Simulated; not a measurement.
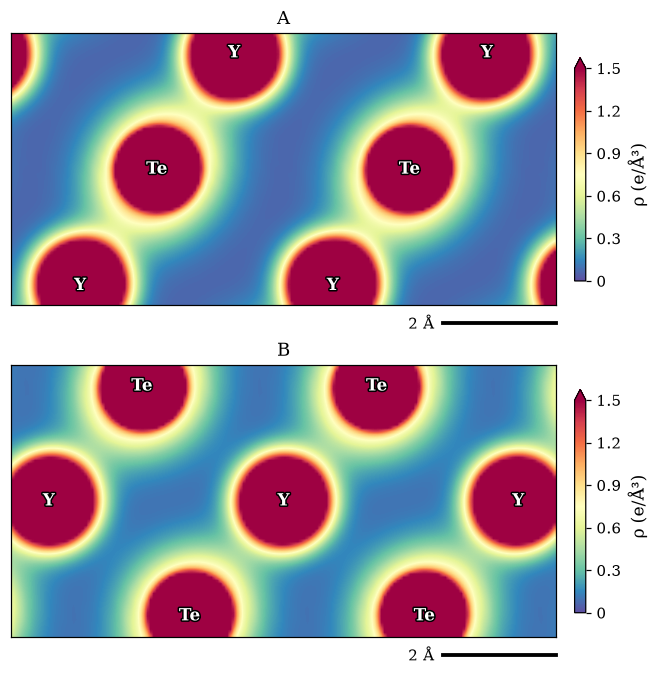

YTe. The valence charge density (pseudo) of two cells that differ in size and shape, on the (011) plane of each (indices in the axes of the calculation cell), at one length scale and on one colour scale: A has 34.0 Å³ an atom and B 27.0.

All numbers below come from an electronic-structure code, DFT PBE, scalar-relativistic, plane waves, PAW.

Core electrons are frozen (PAW), and the valence fields are smoothed inside the atomic spheres.

The larger cell:

```cif
data_structure
_symmetry_space_group_name_H-M 'P 1'
_symmetry_Int_Tables_number 1
_cell_length_a 4.4588
_cell_length_b 4.4588
_cell_length_c 5.2570
_cell_angle_alpha 53.878
_cell_angle_beta 53.878
_cell_angle_gamma 72.244
_cell_volume 68.05
loop_
_atom_site_label
_atom_site_type_symbol
_atom_site_fract_x
_atom_site_fract_y
_atom_site_fract_z
_atom_site_occupancy
Y1 Y 0.00000 0.00000 0.00000 1
Te1 Te 0.50000 0.50000 0.50000 1
```

The smaller cell: a = 4.142 Å, b = 4.142 Å, c = 4.543 Å, α = 56.74°, β = 56.74°, γ = 66.52°.

What changes from the larger cell to the smaller?

Answer. From the larger cell to the smaller, the shortest Y–Te contact goes from 2.46 to 2.61 Å, and the density at its midpoint from 0.63 to 0.47 e/Å³; the pressure goes from 21 to 17 GPa.

Of two timed runs behind this (PBE single point; inputs of 2 atoms), the shorter needed 7.5 s of wall time and the longer 9.6 s, on one thread of Intel Xeon 6975P-C (Granite Rapids). Launch command: `dft run input.yaml --threads 1 --pin off --max-ram 2048MiB --backend cpu --events-out ev --progress --plain --runs-dir out`. The hosts were shared with other jobs. The program was a development build.
